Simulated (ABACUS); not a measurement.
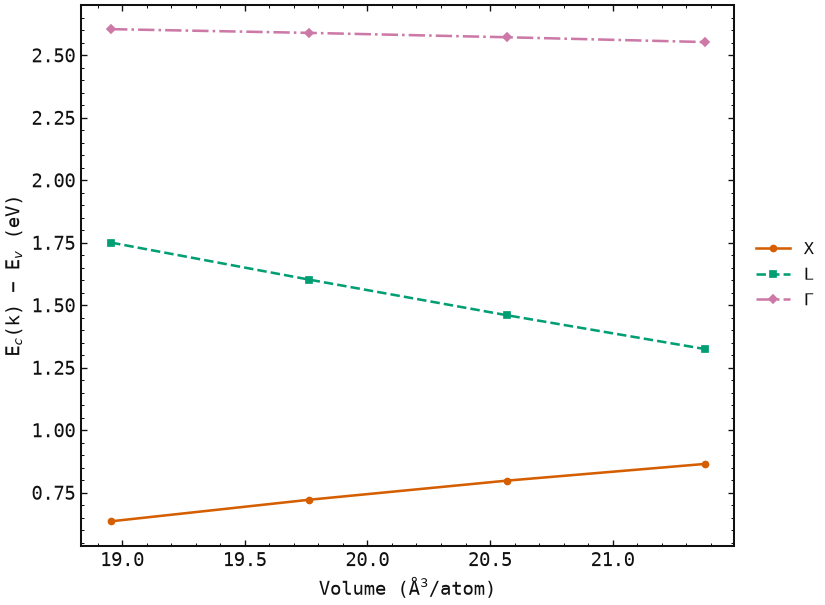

Lowest conduction level at each named k point, counted from the valence-band top at Γ.

System: diamond-type Si, space group Fd-3m (No. 227), 2 atoms in the primitive cell. The cell is scaled uniformly. Computed with ABACUS 3.10.1: B86bPBE, GBRV ultrasoft 1.5 PBE, no spin polarisation, no spin-orbit coupling, 6×6×6 k mesh, 544 eV cutoff.

### How does each level move from 18.95 Å³/atom to 21.37 Å³/atom?

X rises by 0.22 eV, L falls by 0.43 eV and Γ falls by 0.05 eV.

### Which of these conduction levels is lowest, and does that change?

The lowest is the one at X, over the whole range, so among these points the gap stays indirect.

### What are the deformation potentials dE/d ln V?

Straight lines against ln V have slopes of +1.9 eV at X, −3.5 eV at L and −0.4 eV at Γ.

The values:
```csv
volume,X (eV),L (eV),Γ (eV)
18.95 Å³/atom,0.64,1.75,2.60
19.76 Å³/atom,0.72,1.60,2.59
20.57 Å³/atom,0.80,1.46,2.57
21.37 Å³/atom,0.86,1.32,2.55
```

The potentials were made for another functional. LDA, GGA and most meta-GGA functionals understate gaps.

Run times: 4 timed runs behind this (B86bPBE equation of state; inputs of 2 atoms) took 12 to 15 s of wall time each, on 4 MPI ranks of Intel Xeon Platinum 8488C (Sapphire Rapids). Launch command: `OMP_NUM_THREADS=1 mpirun -np 4 abacus > log`. The hosts were shared, so the times are rough.
